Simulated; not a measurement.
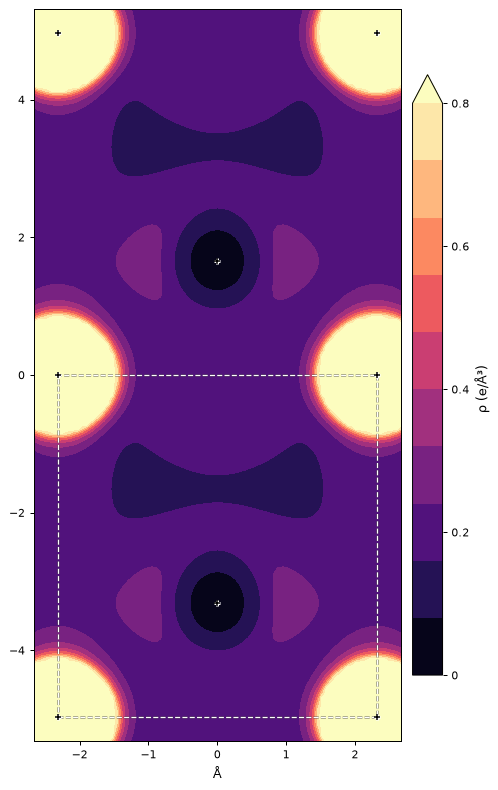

The valence electron density on a plane through atoms (crosses mark nuclei in the plane).

Theory: DFT r2SCAN, scalar-relativistic, plane waves, PAW.

Candidates:
A. TiAl, a = 2.87 Å, b = 2.87 Å, c = 4.63 Å, α = 90.00°, β = 90.00°, γ = 120.00°. Space group P-6m2; a cell that goes back to a database of computed crystals (as listed there, or changed since), not necessarily the ambient phase; computed without spin polarisation.
B. Si2W, a = 3.21 Å, b = 3.21 Å, c = 7.80 Å, α = 90.00°, β = 90.00°, γ = 90.00°. Space group I4/mmm.

Which system is this?

Answer. Candidate A: TiAl on the (110) plane of the conventional cell, which holds Ti and Al. Ti–Al (2.85 Å): ρ is about 0.21 e/Å³ halfway.

Of two timed runs behind this, the shorter took 52 s of wall time and the longer 3 min, on one thread of AMD EPYC 7R43 (Zen 3) or Intel Xeon at 2.5 GHz (Skylake/Cascade Lake). Shared hosts; development build.
